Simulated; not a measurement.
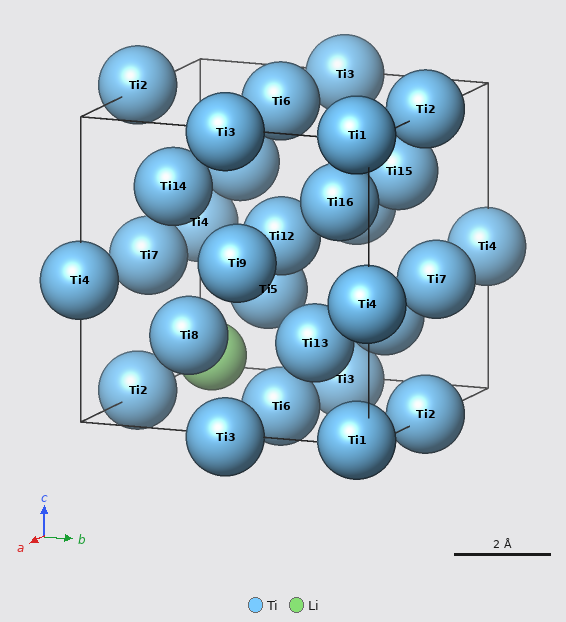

Figure 1. The input geometry (spheres-only view of the cell of the calculation, seen slightly off an axis; atoms are numbered from 1 in the order of the input).

# Nudged elastic band of LiTi$_{16}$ (part 1 of 2)

LiTi$_{16}$ (defect cell, 17 atoms in the cell), computed with DFT PBE, scalar-relativistic, plane waves, PAW, no spin polarisation.

The structure derives from an entry of the Crystallography Open Database. It belongs to a series of runs on one base structure; here: climbing-image band for the jump of Li by 0.65 A. Figures and captions count atoms from 1; the log counts them from 0 in places.

Log
```
Warning: neb: disabling space-group detection — the band's intermediate images generally break the endpoint symmetry, so no spatial operation reduces the k-mesh or symmetrises the density, except that a semilocal band can use its path's symmetry ahead of convergence; time reversal is kept, so that k and −k are solved as one point where they differ and the mesh holds both, and exact exchange and, on two spinor components, a DFT+U term hold to it where the run has them: on two components no moment then forms, and a state that bears one, which a typed moment (crystal.atoms[].spin; refused beside efield: under a hybrid functional) reaches, can lie lower, under hf by electronvolts; crystal.symmetry.detect: false (a key that needs symmetry detection or time reversal refuses this as the deck is read) with time_reversal: false beside it drops time reversal too
Engine: dft, x86_64-unknown-linux-gnu
Pseudopotentials: kind: paw
Pseudopotential: Ti, paw, valence charge 12, recommended cutoff 420 eV (normal), Ti.paw
Pseudopotential: Li, paw, valence charge 3, recommended cutoff 420 eV (normal), Li.paw
Functional definition: PBE
  parameter kappa = 0.804
  parameter beta = 0.06672455060314922
  exchange = pbe_x(kappa = kappa, mu = beta*pi^2/3)
  correlation = pbe_c(beta = beta)
parallel-image band execution: 2 concurrent image workers
NEB image 0
Crystal: 17 atoms, lattice volume = 276.023 Å³
Basis set: ecut = 420 eV, 5449 PW (Γ), exchange–correlation on 90×90×90 points (8 copies of the dense FFT grid, shifted against one another)
Bands: 117, of which v1, the nominal top of the filled ones, is band 98 counted from 1 (97 counted from 0)
Symmetry: 1 space group operations
k-points: 32 of 64 (time reversal used)
Non-local potential: Ti, projectors of the file, l = 0: 3, l = 1: 2, l = 2: 3, l = 3: 1
Non-local potential: Li, projectors of the file, l = 0: 3, l = 1: 2, l = 2: 1
PAW form: soft (Blöchl's): semilocal exchange-correlation on the pseudo side does not see the compensation charge
PAW one-centre angular grid: Ti, 590 points (default); XC on 64 Gauss nodes
PAW one-centre angular grid: Li, 110 points (default); XC on 64 Gauss nodes
Initial density: superposition of atomic densities (neutral atoms: chi_scale 0, normalization atom), corrected by the library's trained network
Initial wavefunctions: pseudopotential atomic-orbital guess
Functional: x = pbe(κ = 0.804, μ = 0.2195149727645171), c = pbe(β = 0.06672455060314922)
SCF iter   1: F=—  HF=-40195.923188 eV  |F-HF|=—  |Δ(HF+E_count)|=         —  Δρ=7.82e-3  dr2=2.98e-1  ethr=1.77e-3  ⟨swp⟩=7.0  Hψ=15591  notcnv=0
preconditioner: auto → Kerker (q_TF=auto, 2.575 Å⁻¹)  [metal: Δε(μ)=0.003 eV  Ē_g=2.371 eV  σ=0.100 eV  W_gap=0.01  n_scr=80 (ndim 8)  ℏωp=18.0 eV  f_vac=0.000  D(μ)=21.68/eV (n_scr^D=250)]
SCF iter   2: F=—  HF=-40195.909303 eV  |F-HF|=—  |Δ(HF+E_count)|=   1.39e-2  Δρ=3.78e-3  dr2=5.35e-2  ethr=1.53e-4  ⟨swp⟩=1.1  Hψ=4324  notcnv=0  defer=1
SCF iter   3: F=—  HF=-40195.906295 eV  |F-HF|=—  |Δ(HF+E_count)|=   3.01e-3  Δρ=9.20e-4  dr2=2.19e-3  ethr=2.74e-5  ⟨swp⟩=2.0  Hψ=4210  notcnv=0  defer=1
SCF iter   4: F=—  HF=-40195.906179 eV  |F-HF|=—  |Δ(HF+E_count)|=   1.17e-4  Δρ=2.43e-4  dr2=1.81e-4  ethr=1.13e-6  ⟨swp⟩=2.0  Hψ=4539  notcnv=0  defer=1
SCF iter   5: F=—  HF=-40195.906153 eV  |F-HF|=—  |Δ(HF+E_count)|=   2.55e-5  Δρ=5.64e-5  dr2=8.01e-6  ethr=9.30e-8  ⟨swp⟩=3.0  Hψ=7613  notcnv=0  defer=1
SCF iter   6: F=—  HF=-40195.906064 eV  |F-HF|=—  |Δ(HF+E_count)|=   8.90e-5  Δρ=1.64e-5  dr2=7.42e-7  ethr=4.11e-9  ⟨swp⟩=2.0  Hψ=6168  notcnv=0  defer=1
SCF iter   7: F=-40195.906064 eV  HF=-40195.906064 eV  |F-HF|=6.02e-8  |Δ(HF+E_count)|=   2.40e-8  Δρ=4.56e-6  dr2=8.60e-8  ethr=5.13e-11  ⟨swp⟩=4.0  Hψ=11230  notcnv=0
SCF 1 converged in 7 iterations: F = -40195.906064 eV  dr2 = 8.60e-8
  greatest PAW one-centre occupation: 1.000 electrons in one spin orbital (limit 2), on the Li atom at site 16 (counted from 0), in its partial waves of l = 0
NSCF: frozen V_eff on 32 k-points
NEB image 6
SCF iter   1: F=—  HF=-40195.923509 eV  |F-HF|=—  |Δ(HF+E_count)|=         —  Δρ=7.82e-3  dr2=2.98e-1  ethr=1.77e-3  ⟨swp⟩=7.0  Hψ=15580  notcnv=0
preconditioner: auto → Kerker (q_TF=auto, 2.575 Å⁻¹)  [metal: Δε(μ)=0.011 eV  Ē_g=2.371 eV  σ=0.100 eV  W_gap=0.06  n_scr=80 (ndim 8)  ℏωp=18.0 eV  f_vac=0.000  D(μ)=21.67/eV (n_scr^D=250)]
SCF iter   2: F=—  HF=-40195.909258 eV  |F-HF|=—  |Δ(HF+E_count)|=   1.43e-2  Δρ=3.77e-3  dr2=5.35e-2  ethr=1.53e-4  ⟨swp⟩=1.1  Hψ=4323  notcnv=0
SCF iter   3: F=—  HF=-40195.906274 eV  |F-HF|=—  |Δ(HF+E_count)|=   2.98e-3  Δρ=9.11e-4  dr2=2.16e-3  ethr=2.74e-5  ⟨swp⟩=2.0  Hψ=4205  notcnv=0
SCF iter   4: F=—  HF=-40195.906168 eV  |F-HF|=—  |Δ(HF+E_count)|=   1.06e-4  Δρ=2.37e-4  dr2=1.72e-4  ethr=1.11e-6  ⟨swp⟩=2.0  Hψ=4547  notcnv=0
SCF iter   5: F=—  HF=-40195.906142 eV  |F-HF|=—  |Δ(HF+E_count)|=   2.55e-5  Δρ=5.54e-5  dr2=7.71e-6  ethr=8.84e-8  ⟨swp⟩=3.0  Hψ=7619  notcnv=0
SCF iter   6: F=—  HF=-40195.906064 eV  |F-HF|=—  |Δ(HF+E_count)|=   7.82e-5  Δρ=1.66e-5  dr2=7.88e-7  ethr=3.95e-9  ⟨swp⟩=2.0  Hψ=6170  notcnv=0
SCF iter   7: F=—  HF=-40195.906064 eV  |F-HF|=—  |Δ(HF+E_count)|=   2.72e-8  Δρ=5.16e-6  dr2=1.10e-7  ethr=5.13e-11  ⟨swp⟩=4.0  Hψ=11243  notcnv=0
SCF iter   8: F=-40195.906064 eV  HF=-40195.906064 eV  |F-HF|=1.12e-8  |Δ(HF+E_count)|=   6.33e-9  Δρ=1.84e-6  dr2=1.37e-8  ethr=5.13e-11  ⟨swp⟩=3.1  Hψ=10199  notcnv=0
SCF 2 converged in 8 iterations: F = -40195.906064 eV  dr2 = 1.37e-8
[... from here on the iterations of each SCF are left out, up to the last one ...]
NSCF: frozen V_eff on 32 k-points
NEB end point (image 0): max|allowed force component| = 1.794e-2 eV/Å (the criterion of neb.relax_end_points is 1.000e-2)
NEB end point (image 6): max|allowed force component| = 1.795e-2 eV/Å (the criterion of neb.relax_end_points is 1.000e-2)
NEB image 1
preconditioner: auto → Kerker (q_TF=auto, 2.575 Å⁻¹)  [metal: Δε(μ)=0.012 eV  Ē_g=2.364 eV  σ=0.100 eV  W_gap=0.07  n_scr=80 (ndim 8)  ℏωp=18.0 eV  f_vac=0.000  D(μ)=22.50/eV (n_scr^D=250)]
SCF 3 converged in 8 iterations: F = -40195.881492 eV  dr2 = 1.72e-8
NEB image 2
preconditioner: auto → Kerker (q_TF=auto, 2.575 Å⁻¹)  [metal: Δε(μ)=0.009 eV  Ē_g=2.357 eV  σ=0.100 eV  W_gap=0.05  n_scr=80 (ndim 8)  ℏωp=18.0 eV  f_vac=0.000  D(μ)=23.99/eV (n_scr^D=256)]
SCF 4 converged in 8 iterations: F = -40195.841280 eV  dr2 = 1.71e-8
NEB image 3
preconditioner: auto → Kerker (q_TF=auto, 2.575 Å⁻¹)  [metal: Δε(μ)=0.008 eV  Ē_g=2.355 eV  σ=0.100 eV  W_gap=0.04  n_scr=80 (ndim 8)  ℏωp=18.0 eV  f_vac=0.000  D(μ)=24.58/eV (n_scr^D=304)]
SCF 5 converged in 7 iterations: F = -40195.823976 eV  dr2 = 9.30e-8
NEB image 4
preconditioner: auto → Kerker (q_TF=auto, 2.575 Å⁻¹)  [metal: Δε(μ)=0.009 eV  Ē_g=2.357 eV  σ=0.100 eV  W_gap=0.05  n_scr=80 (ndim 8)  ℏωp=18.0 eV  f_vac=0.000  D(μ)=23.97/eV (n_scr^D=256)]
SCF 6 converged in 8 iterations: F = -40195.841280 eV  dr2 = 1.64e-8
NEB image 5
SCF 7 converged in 8 iterations: F = -40195.881492 eV  dr2 = 1.64e-8
NEB iter   1: max|band force component| = 1.812e-1 eV/Å  barrier→ = 0.0821 eV  barrier← = 0.0821 eV  CI = image 3  Δτ_max = 0.0812 Å  (54 SCF iters)
NEB image 1
Initial density: handed on by an earlier stage of this run
Initial wavefunctions: those handed on with the density
preconditioner: auto → Kerker (q_TF=auto, 2.575 Å⁻¹)  [metal: Δε(μ)=0.007 eV  Ē_g=2.370 eV  σ=0.100 eV  W_gap=0.04  n_scr=80 (ndim 8)  ℏωp=18.0 eV  f_vac=0.000  D(μ)=22.06/eV (n_scr^D=250)]
SCF 8 converged in 7 iterations: F = -40195.889752 eV  dr2 = 9.03e-8
NEB image 2
preconditioner: auto → Kerker (q_TF=auto, 2.575 Å⁻¹)  [metal: Δε(μ)=0.006 eV  Ē_g=2.372 eV  σ=0.100 eV  W_gap=0.04  n_scr=80 (ndim 8)  ℏωp=18.0 eV  f_vac=0.000  D(μ)=22.79/eV (n_scr^D=256)]
SCF 9 converged in 8 iterations: F = -40195.865988 eV  dr2 = 3.68e-8
NEB image 3
preconditioner: auto → Kerker (q_TF=auto, 2.575 Å⁻¹)  [metal: Δε(μ)=0.006 eV  Ē_g=2.374 eV  σ=0.100 eV  W_gap=0.04  n_scr=80 (ndim 8)  ℏωp=18.0 eV  f_vac=0.000  D(μ)=23.05/eV (n_scr^D=256)]
SCF 10 converged in 8 iterations: F = -40195.855734 eV  dr2 = 5.05e-8
NEB image 4
SCF 11 converged in 8 iterations: F = -40195.865987 eV  dr2 = 3.67e-8
NEB image 5
SCF 12 converged in 7 iterations: F = -40195.889751 eV  dr2 = 9.02e-8
NEB iter   2: max|band force component| = 1.470e-1 eV/Å  barrier→ = 0.0503 eV  barrier← = 0.0503 eV  CI = image 3  Δτ_max = 0.0327 Å  (38 SCF iters)
[... from here on the SCF iterations and repeated set-up lines of each step are left out, up to the last step ...]
NEB image 1
SCF 13 converged in 7 iterations: F = -40195.894399 eV  dr2 = 9.60e-9
NEB image 2
SCF 14 converged in 7 iterations: F = -40195.876645 eV  dr2 = 2.56e-8
NEB image 3
SCF 15 converged in 7 iterations: F = -40195.869636 eV  dr2 = 3.47e-8
NEB image 4
SCF 16 converged in 7 iterations: F = -40195.876645 eV  dr2 = 2.60e-8
NEB image 5
SCF 17 converged in 7 iterations: F = -40195.894399 eV  dr2 = 9.63e-9
NEB iter   3: max|band force component| = 5.691e-2 eV/Å  barrier→ = 0.0364 eV  barrier← = 0.0364 eV  CI = image 3  Δτ_max = 0.0100 Å  (35 SCF iters)
NEB image 1
SCF 18 converged in 6 iterations: F = -40195.894851 eV  dr2 = 8.02e-9
NEB image 2
SCF 19 converged in 6 iterations: F = -40195.877867 eV  dr2 = 2.40e-8
NEB image 3
SCF 20 converged in 6 iterations: F = -40195.871201 eV  dr2 = 3.11e-8
NEB image 4
SCF 21 converged in 6 iterations: F = -40195.877867 eV  dr2 = 2.43e-8
NEB image 5
SCF 22 converged in 6 iterations: F = -40195.894851 eV  dr2 = 8.06e-9
NEB iter   4: max|band force component| = 4.396e-2 eV/Å  barrier→ = 0.0349 eV  barrier← = 0.0349 eV  CI = image 3  Δτ_max = 0.0300 Å  (30 SCF iters)
NEB image 3
iter 1 solved again at ethr=1.16e-4 eV; its pass at ethr=3.10e-3 eV (dr2=2.25e-1 eV) is discarded
SCF iter   1: F=—  HF=-40195.886741 eV  |F-HF|=—  |Δ(HF+E_count)|=         —  Δρ=4.71e-3  dr2=2.30e-1  ethr=1.16e-4  ⟨swp⟩=1.1  Hψ=14172  notcnv=0
preconditioner: auto → Kerker (q_TF=auto, 2.575 Å⁻¹)  [metal: Δε(μ)=0.002 eV  Ē_g=2.371 eV  σ=0.100 eV  W_gap=0.01  n_scr=80 (ndim 8)  ℏωp=18.0 eV  f_vac=0.000  D(μ)=22.55/eV (n_scr^D=250)]
SCF iter   2: F=—  HF=-40195.876143 eV  |F-HF|=—  |Δ(HF+E_count)|=   1.06e-2  Δρ=1.83e-3  dr2=3.83e-2  ethr=1.16e-4  ⟨swp⟩=1.0  Hψ=3744  notcnv=0
SCF iter   3: F=—  HF=-40195.873675 eV  |F-HF|=—  |Δ(HF+E_count)|=   2.47e-3  Δρ=3.84e-4  dr2=5.61e-4  ethr=1.96e-5  ⟨swp⟩=1.6  Hψ=3784  notcnv=0
SCF iter   4: F=—  HF=-40195.873649 eV  |F-HF|=—  |Δ(HF+E_count)|=   2.60e-5  Δρ=8.16e-5  dr2=2.34e-5  ethr=2.88e-7  ⟨swp⟩=2.0  Hψ=4796  notcnv=0
SCF iter   5: F=—  HF=-40195.873540 eV  |F-HF|=—  |Δ(HF+E_count)|=   1.09e-4  Δρ=3.18e-5  dr2=4.76e-6  ethr=1.20e-8  ⟨swp⟩=2.0  Hψ=4697  notcnv=0
SCF iter   6: F=—  HF=-40195.873540 eV  |F-HF|=—  |Δ(HF+E_count)|=   3.08e-7  Δρ=1.03e-5  dr2=4.33e-7  ethr=2.44e-9  ⟨swp⟩=2.0  Hψ=4604  notcnv=0
SCF iter   7: F=-40195.873540 eV  HF=-40195.873540 eV  |F-HF|=2.85e-8  |Δ(HF+E_count)|=   3.68e-8  Δρ=2.43e-6  dr2=3.48e-8  ethr=5.13e-11  ⟨swp⟩=4.0  Hψ=11106  notcnv=0
SCF 23 converged in 7 iterations: F = -40195.873540 eV  dr2 = 3.48e-8
NEB image 1
NSCF: frozen V_eff on 32 k-points
NEB image 2
NSCF: frozen V_eff on 32 k-points
NEB image 4
NSCF: frozen V_eff on 32 k-points
NEB image 5
NSCF: frozen V_eff on 32 k-points
NEB image 3
NSCF: frozen V_eff on 32 k-points
the band table was solved once a step of the walk had ended and its energy, with any forces and stress, was formed, with the checks that follow a solve (15039 applications of the Hamiltonian). They found nothing against the state; the energy, forces and stress were not computed again (output.eigenvalues in the input reference)
NEB iter   5: max|band force component| = 4.981e-2 eV/Å  barrier→ = 0.0325 eV  barrier← = 0.0325 eV  CI = image 3  Δτ_max = 0.0000 Å  (7 SCF iters)
```

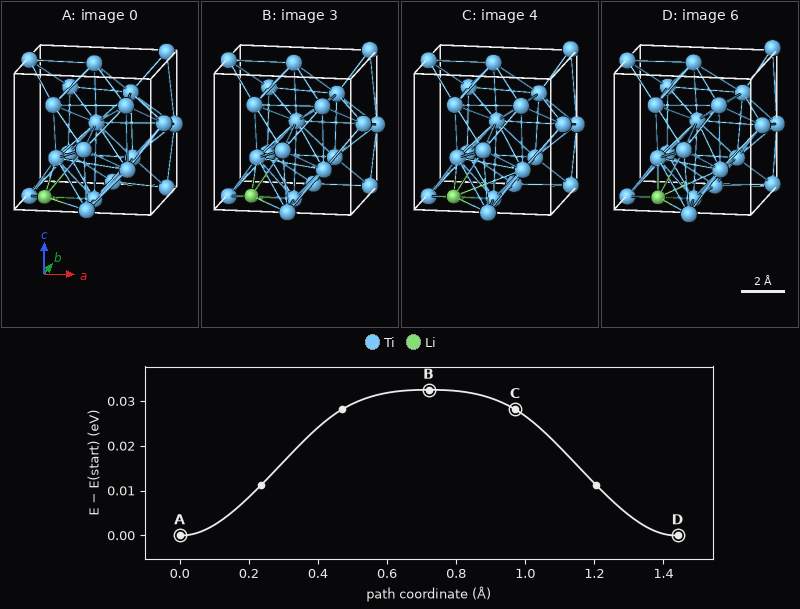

Figure 2. Images of the last band (counted from 0; ball-and-stick, simulation cell, seen at an oblique angle) above the energy along the path; the line is a cubic interpolation that uses the forces. The highest image is number 3, 0.033 eV above the start and 0.033 eV above the end (the climbing image); start and end have the same energy. The path is 1.44 Å long, and Li17 moves most (0.65 Å). The band converged in 5 iterations.

```
SCF converged after 7 iterations
Free energy (F): -40195.873540 eV
Harris-Foulkes:  -40195.873540 eV  (|F-HF|=2.85e-8)
Internal energy: -40195.760933 eV  (E = F + TS)
E sigma→0 (E₀):  -40195.817237 eV
Entropy (-TS):   -0.112606 eV (-6.624 meV/atom)
Fermi energy:    13.493745 eV
--- Per-component energies (eV) ---
  E_band       = -2501.107959
  E_kinetic    = 4407.488393
  E_local      = -13166.154955  (includes V_loc(G=0)·N_el)
  E_nonlocal   = 104.137106
  E_hartree    = 5442.482085
  E_xc         = -1576.864747
  E_vxc        = -1973.937362  (∫ρ·V_xc dr)
  E_paw        = -16789.155068  (= ΣΔE_a)
  E_vpaw       = -2757.606762  (= ΣTr[D̂ρ^β])
  E_aug_tail   = 0.001972  (compensation charges beyond the density's cutoff)
  E_ewald      = -18617.695719
  E_smearing   = -0.112606  (= −TS)
  E_closure    = -0.000000  (closes the sum)
  Σ components = -40195.873540   (vs F -40195.873540, Δ=0.00e0)
--- Forces (eV/Å), atoms counted from 1 ---
  atom   1  Ti    -0.01175558    -0.00537506    -0.00197005
  atom   2  Ti     0.01175698    -0.00537532    -0.00197000
  atom   3  Ti    -0.01108248     0.01050287    -0.00136703
  atom   4  Ti     0.00763263     0.01028449     0.00371437
  atom   5  Ti     0.00000035     0.01642078     0.01007532
  atom   6  Ti     0.01108135     0.01050142    -0.00136660
  atom   7  Ti    -0.00763301     0.01028490     0.00371349
  atom   8  Ti     0.00000052    -0.00409720     0.00691022
  atom   9  Ti    -0.01799634     0.01191792     0.00046795
  atom  10  Ti    -0.00000158    -0.00923611    -0.01869879
  atom  11  Ti    -0.00000124    -0.01040478    -0.01395674
  atom  12  Ti     0.01799667     0.01191813     0.00046925
  atom  13  Ti     0.00000136     0.01642335    -0.00381211
  atom  14  Ti     0.00000126     0.01376101     0.00311803
  atom  15  Ti    -0.00000172    -0.01629104     0.00447053
  atom  16  Ti     0.00000058    -0.03274335     0.02660019
  atom  17  Li    -0.00000070    -0.02847454    -0.01640826
  max |Σ_I F_I| component: 1.75e-5 eV/Å
--- Band table (eV; the first three rows and the last of 32) ---
  k-point 0: bands = ["-43.1091", "-43.0800", "-43.0383", "-42.9929", "-42.9794", "-42.9428", "-42.9088", "-42.8997", "-42.8682", "-42.8665", "-42.8319", "-42.8167", "-42.7620", "-42.7094", "-42.6433", "-42.5939", "-32.2756", "-19.6957", "-19.6508", "-19.6151", "-19.6069", "-19.5759", "-19.5611", "-19.4955", "-19.4799", "-19.4484", "-19.4201", "-19.4065", "-19.3844", "-19.3748", "-19.3588", "-19.3369", "-19.3244", "-19.3035", "-19.2890", "-19.2809", "-19.2488", "-19.2244", "-19.2171", "-19.2066", "-19.1745", "-19.1491", "-19.1383", "-19.1156", "-19.1048", "-19.0942", "-19.0823", "-19.0689", "-19.0580", "-19.0288", "-19.0095", "-18.9998", "-18.9740", "-18.9607", "-18.9562", "-18.9190", "-18.9074", "-18.8677", "-18.8350", "-18.8222", "-18.8066", "-18.8004", "-18.7715", "-18.6275", "-18.6028", "7.7508", "10.2318", "10.2652", "10.3807", "10.9147", "10.9444", "10.9821", "11.1422", "11.1867", "11.2108", "11.2801", "11.3221", "11.3765", "11.4330", "11.7351", "12.1160", "12.3176", "12.3904", "12.4635", "12.5630", "12.5856", "12.6811", "12.8538", "12.9130", "13.0406", "13.0979", "13.1517", "13.1896", "13.3095", "13.3682", "13.4781", "13.5864", "13.6323", "13.7639", "13.8554", "13.9563", "13.9998", "14.1679", "14.2176", "14.2994", "14.3555", "14.4446", "14.5192", "14.5479", "14.5801", "14.6725", "14.7109", "14.7625", "14.8508", "14.8998", "14.9872", "15.0595"]
  k-point 1: bands = ["-43.1048", "-43.0798", "-43.0368", "-42.9977", "-42.9810", "-42.9449", "-42.9102", "-42.8965", "-42.8683", "-42.8658", "-42.8325", "-42.8184", "-42.7613", "-42.7076", "-42.6433", "-42.5938", "-32.2756", "-19.6737", "-19.6216", "-19.5679", "-19.5602", "-19.5420", "-19.5367", "-19.5246", "-19.5147", "-19.4793", "-19.4674", "-19.4382", "-19.4207", "-19.3981", "-19.3705", "-19.3478", "-19.3317", "-19.3132", "-19.2888", "-19.2592", "-19.2476", "-19.2367", "-19.2085", "-19.2016", "-19.1674", "-19.1514", "-19.1394", "-19.1192", "-19.1049", "-19.0902", "-19.0768", "-19.0578", "-19.0506", "-19.0187", "-19.0016", "-18.9905", "-18.9833", "-18.9607", "-18.9439", "-18.9204", "-18.9095", "-18.8735", "-18.8424", "-18.8228", "-18.7996", "-18.7949", "-18.7846", "-18.6257", "-18.6020", "8.2534", "9.1825", "10.4872", "10.5552", "10.7913", "10.8062", "11.2014", "11.2327", "11.3139", "11.3860", "11.5148", "11.5728", "11.5964", "11.7212", "12.0002", "12.0526", "12.1386", "12.2727", "12.3409", "12.3972", "12.5482", "12.7241", "12.7606", "12.9196", "13.0350", "13.0675", "13.1502", "13.1760", "13.2583", "13.3047", "13.3256", "13.4032", "13.5081", "13.5952", "13.7463", "13.7780", "13.8577", "14.0240", "14.0615", "14.1323", "14.2257", "14.2992", "14.4025", "14.4647", "14.5469", "14.6262", "14.6690", "14.7771", "14.8440", "14.8989", "14.9754", "15.1342"]
```

Cost: the PBE path search behind this (17 atoms in its input) took 7.9 min of wall time on 4 threads of Intel Xeon Platinum 8375C (Ice Lake), with a peak memory of 3.6 GiB. The command was `dft run input.yaml --threads 4 --pin off --max-ram 8192MiB --backend cpu --events-out ev --progress --plain --runs-dir out`. The host was shared with other jobs. The program was a development build.
